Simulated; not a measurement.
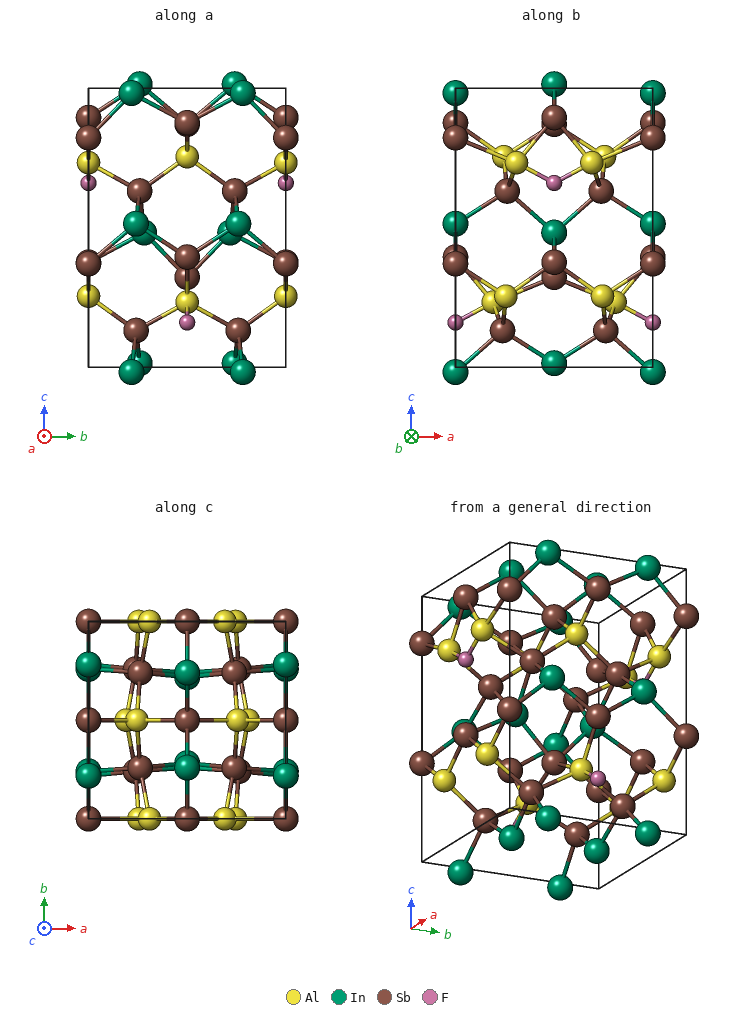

Crystal structure, ball-and-stick style, seen along the a axis, along the b axis, along the c axis and from a general direction. The lines enclose the conventional unit cell; boundary atoms appear with their images.

The composition is Al₄In₄Sb₈F.

### Describe the environment of the In atoms.

Four Sb in a distorted tetrahedral arrangement.

### Describe the coordination of Sb.

Each Sb has two Al and two In.

### Is the bonded network molecular, chain-like, layered or three-dimensional?

The bonds build a three-dimensional framework.

The model was built from a structure listed in the Materials Project, repeated into a supercell with a point defect put in. The cell was then strained or its atoms displaced on purpose. The atoms were relaxed in a fixed cell with DFT PBEsol, scalar-relativistic, plane waves, PAW.

Cost: the PBEsol relaxation behind this (17 atoms in its input) needed 2.1 min on 4 threads of AMD EPYC 9R45 (Zen 5), with a peak memory of 1.9 GiB. The host was shared with other jobs. The program was a development build.
